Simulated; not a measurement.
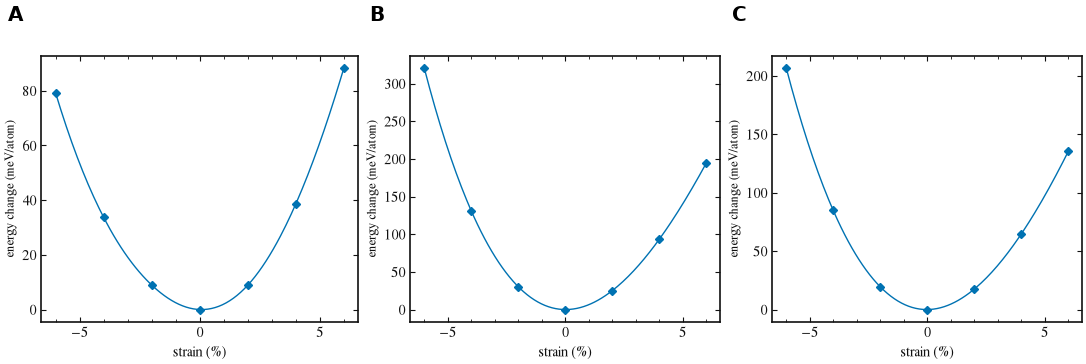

Each panel shows the energy change against strain for one of these solids: Cu₃Pt, Pm-3m (No. 221), 12.3 Å³/atom, strain kind isotropic; TiZn₃, Pm-3m (No. 221), 14.3 Å³/atom, strain kind isotropic; YGe₂Ru₂, I4/mmm (No. 139), 17.3 Å³/atom, strain kind biaxial ab.

Computed with an electronic-structure code: energy, stress and cell of a relaxed crystal along a series of strains, atoms and what the cell freedom names relaxed within the symmetry; stress is positive in compression; plane waves with PAW datasets, Γ-centred k mesh; energies extrapolated to zero smearing. Level: PBEsol, no spin polarisation.

Match the panels to the solids.

A is YGe₂Ru₂ (energy change from 0.00 meV/atom to 88.38 meV/atom); B is Cu₃Pt (energy change from 0 meV/atom to 321 meV/atom); C is TiZn₃ (energy change from 0 meV/atom to 207 meV/atom).

For TiZn₃, limits of the calculation: no spin polarisation, a magnetic state may lie lower.

For YGe₂Ru₂, limits of the calculation: given cell holds a small stress on this mesh.

Wall time of the runs: PBEsol single point (15 runs, 4 to 10 atoms), 12 to 39 s each; PBEsol cell relaxation (6 runs, 10 atoms), 3.6 to 5.1 min each. They ran on one thread of Arm Neoverse V1. Each time covers all that its run computed. The hosts were shared with other jobs. The program was a development build.
